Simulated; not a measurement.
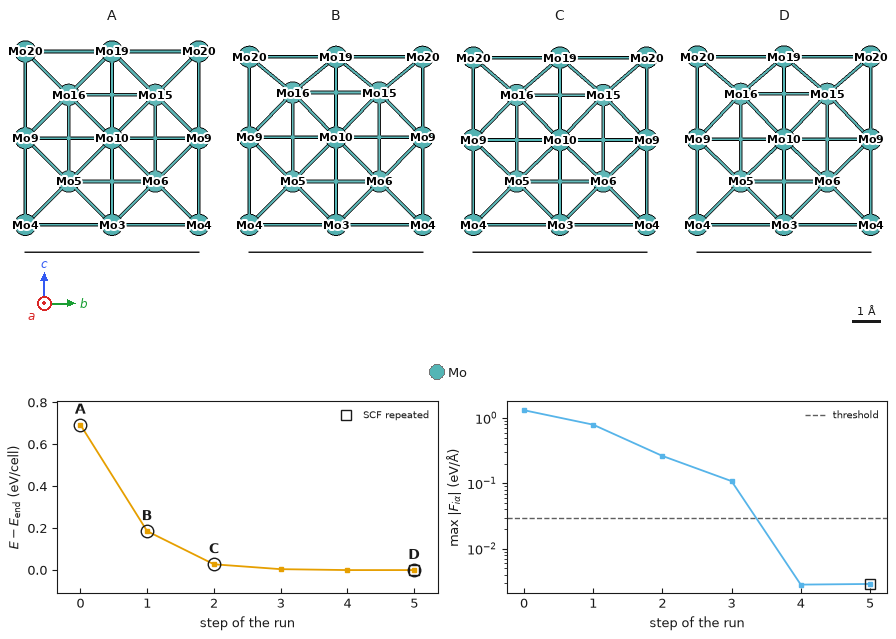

Frames of a constrained relaxation of a slab of composition Mo (cut from the Im-3m phase), marked on the history of the run. The picture is a ball-and-stick view of the cell of the calculation, outlined in the plane, without the vacuum (origin shifted), seen along the a axis.

Case: clean slab, lower planes held. The slab is the (1 0 0) face of Mo. 8 atoms are held fixed.

These are results of DFT PBE, scalar-relativistic, plane waves, PAW, not measurements.

The input:
```yaml
crystal:
  lattice:
    - [6.3208777387, 0.0, 0.0]
    - [0.0, 6.3208777387, 0.0]
    - [0.0, 0.0, 22.3208777387]
  atoms:
    - { symbol: Mo, position: [0.25, 0.75, 0.3584088446] }
    - { symbol: Mo, position: [0.25, 0.25, 0.3584088446] }
    - { symbol: Mo, position: [0.75, 0.75, 0.3584088446] }
    - { symbol: Mo, position: [0.75, 0.25, 0.3584088446] }
    - { symbol: Mo, position: [0.5, 0.5, 0.4292044223] }
    - { symbol: Mo, position: [0.5, 0.0, 0.4292044223] }
    - { symbol: Mo, position: [0.0, 0.5, 0.4292044223] }
    - { symbol: Mo, position: [0.0, 0.0, 0.4292044223] }
    - { symbol: Mo, position: [0.75, 0.25, 0.5] }
    - { symbol: Mo, position: [0.75, 0.75, 0.5] }
    - { symbol: Mo, position: [0.25, 0.25, 0.5] }
    - { symbol: Mo, position: [0.25, 0.75, 0.5] }
    - { symbol: Mo, position: [0.0, 0.0, 0.5707955777] }
    - { symbol: Mo, position: [0.0, 0.5, 0.5707955777] }
    - { symbol: Mo, position: [0.5, 0.0, 0.5707955777] }
    - { symbol: Mo, position: [0.5, 0.5, 0.5707955777] }
    - { symbol: Mo, position: [0.25, 0.75, 0.6415911554] }
    - { symbol: Mo, position: [0.25, 0.25, 0.6415911554] }
    - { symbol: Mo, position: [0.75, 0.75, 0.6415911554] }
    - { symbol: Mo, position: [0.75, 0.25, 0.6415911554] }
basis:
  ecutwfc: 420
kpoints:
  mp_grid: { grid: [3, 3, 1] }
hamiltonian:
  xc: pbe
scf:
  occupations: { method: gaussian, width: 0.1 }
output:
  forces: true
  eigenvalues: true
relax:
  adjacent_minimum: "off"
  f_tol: 0.03
  max_steps: 70
  constraints: [{ sites: [0, 1, 2, 3, 4, 5, 6, 7] }]
efield:
  axis: 3
  dipole_correction: true
  ramp_width: 0.04
```

Launched with:
```bash
dft run input.yaml --threads 4 --pin off --max-ram 10240MiB --backend cpu --events-out ev --progress --plain --runs-dir out
```

**What happens along the run?**

After 4 accepted moves (5 points after the start) the energy has fallen by 0.694 eV per cell of the calculation. The largest force component left free by the constraints goes from 1.3 to 0.0029 eV/Å. 1 step only repeated the SCF at the same geometry. The largest moves, 0.18 Å, are those of Mo17, Mo18, Mo19 and Mo20. Mo17 goes along the normal (−c). The cell doesn't change. Among the contacts that change: Mo10–Mo19 3.160 → 3.021 Å, Mo13–Mo17 2.737 → 2.617 Å, Mo10–Mo13 2.737 → 2.784 Å, Mo1–Mo12 3.160 → 3.116 Å. From step 0 to 1: Mo atoms move most (0.19 Å), energy −0.508 eV per cell of the calculation. From step 1 to 2: Mo atoms move most (0.09 Å), energy −0.158 eV per cell of the calculation. From step 2 to 5: Mo atoms move most (0.04 Å), energy −27.6 meV per cell of the calculation.

| step | E − E(0), meV/atom | largest force component, eV/Å | note |
| --- | --- | --- | --- |
| 0 | 0.00 | 1.3202 |  |
| 1 | -25.41 | 0.7927 |  |
| 2 | -33.31 | 0.2637 |  |
| 3 | -34.47 | 0.1085 |  |
| 4 | -34.69 | 0.0028 |  |
| 5 | -34.69 | 0.0029 | same geometry, SCF repeated |

Time and hardware: a run of the PBE relaxation behind this (20 atoms in its input) took 93 s on 4 threads of Arm Neoverse V1, with a peak memory of 2 GiB. The host was shared, and the program was a development build.
